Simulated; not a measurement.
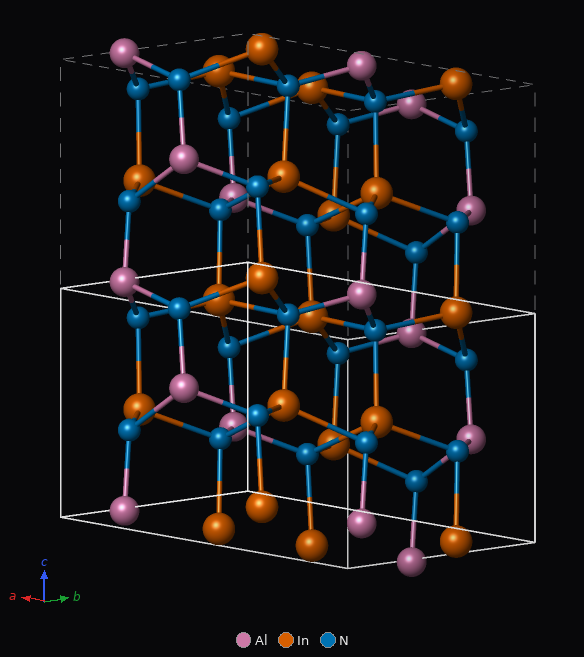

Ball-and-stick drawing of the structure, looking from a general direction. Solid lines give the conventional unit cell, repeated here 1×1×2 times.

AlIn2N3, space group Cmc2_1 (No. 36), a = 10.30 Å, b = 5.93 Å, c = 5.50 Å, α = 90.00°, β = 90.00°, γ = 90.00°.

The calculation used DFT PBEsol, scalar-relativistic, plane waves, PAW, with E_cut = 420 eV, k-points about 0.20 Å⁻¹ apart, Gaussian smearing of 0.02 eV, no spin polarisation.

Metal or not?

Answer. A semiconductor at this level, with a gap of 0.83 eV on the k-mesh (the true edges may lie between mesh points, so the gap can be somewhat smaller).

The model was built from a structure listed in the Materials Project. The atoms were relaxed in a fixed cell with DFT PBEsol, scalar-relativistic, plane waves, PAW.

At this level of theory the run's own cell isn't at rest (stretched, at -5 GPa), so its distances can differ from those at equilibrium, the more so the softer the solid.

Timing: the PBEsol relaxation behind this (12 atoms in its input) took 78 s of wall time on 2 threads of Arm Neoverse V2, with a peak memory of 0.65 GiB. The host was shared, so the time is rough. The program was a development build.
